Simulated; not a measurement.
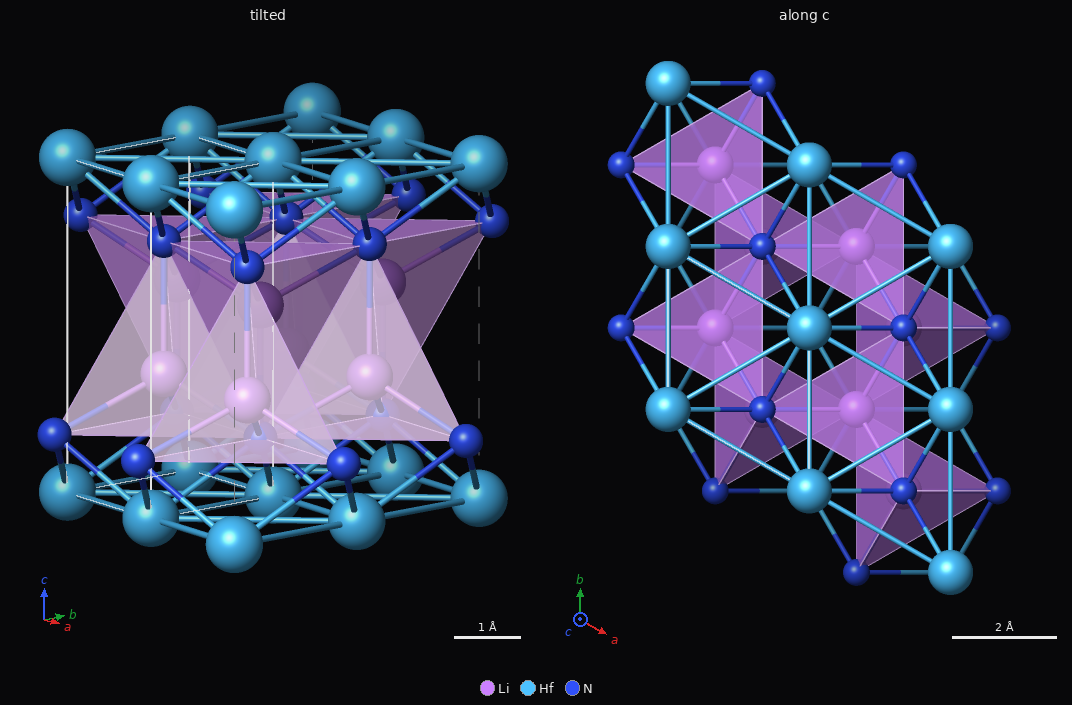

The figure gives a polyhedral picture of the atoms, viewed slightly off an axis and along the c axis. The structure is repeated 2×2×1 times; solid lines mark one conventional unit cell. A few atoms beyond the faces are included.

- The compound is Li₂HfN₂.
- It takes space group P-3m1 (No. 164) on a primitive hexagonal lattice.
- It adopts the structure known as CaAl₂Si₂ type.
- The cell holds 5 atoms (2 Li, 1 Hf, 2 N), Z = 1.
- The polyhedra are LiN4 tetrahedra; they share corners and edges.
- Each Li is bonded to four N in a distorted tetrahedral arrangement at about 2.0 Å. The neighbours of N are four Li and three Hf (about 2.0 Å to Li, 2.1 Å to Hf).
- With all bonds counted the structure is a three-dimensional framework. Leaving out the bonds to Li, what remains is HfN2 layers parallel to (001).

The structure comes from a structure listed in the Materials Project. The cell was then strained or its atoms displaced on purpose. It was the input of a calculation with the program.

At this level of theory the cell isn't at rest (compressed, at 26 GPa and force components up to 1.4 eV/Å), so its distances can differ from those at equilibrium, the more so the softer the solid.

Time and hardware: the PBE single point behind this (5 atoms in its input) needed 3.6 s of wall time on one thread (processor not recorded). The program was a development build.
